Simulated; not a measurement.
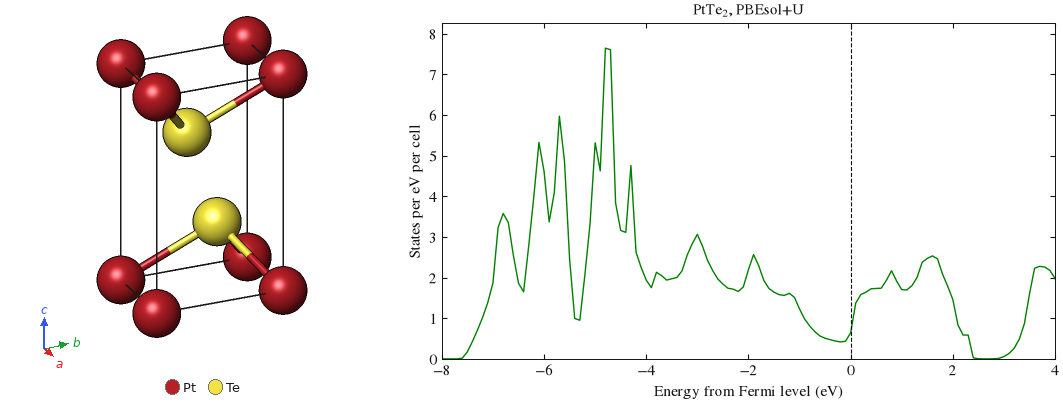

Density of states, beside the structure. Energies are counted from the Fermi level.

System: CdI2-type PtTe2, space group P-3m1 (No. 164), 3 atoms in the cell.

```
Pt Te
1.0
     4.01000    0.00000    0.00000
    -2.00500    3.47276    0.00000
     0.00000    0.00000    5.20100
Pt Te
1 2
Direct
  0.00000 0.00000 0.00000
  0.66667 0.33333 0.75000
  0.33333 0.66667 0.25000
```

PBEsol, Pt d U = 2 eV, all-electron LAPW, no spin polarisation, no spin-orbit coupling, 8×8×5 k mesh in the self-consistent step, Fermi-Dirac smearing of 0.05 eV.

Question: What is the density of states at the Fermi level?

Answer: It is a metal. The density of states is about 0.79 per eV and cell at the Fermi level (mean within 0.1 eV) and changes fast nearby: within 0.3 eV it runs from 0.42 to 1.6 per eV and cell.

The density of states comes from the program's own step for it, whose mesh and broadening can differ from those of the self-consistent step. U is the effective U less J, on atomic orbitals that reach past the spheres. Spin-orbit coupling is left out, which matters for Pt and Te. The cell is at 4 GPa in this functional.

Run time: the run behind this (3 atoms in its input) took 29 s (wall time) on 2 threads of Arm Neoverse V1, with a peak memory of 0.58 GiB. Command: `dft run input.yaml --threads 2 --pin off --max-ram 6144MiB --backend cpu --events-out ev --progress --plain --runs-dir out`. The host was shared, and the program was a development build.
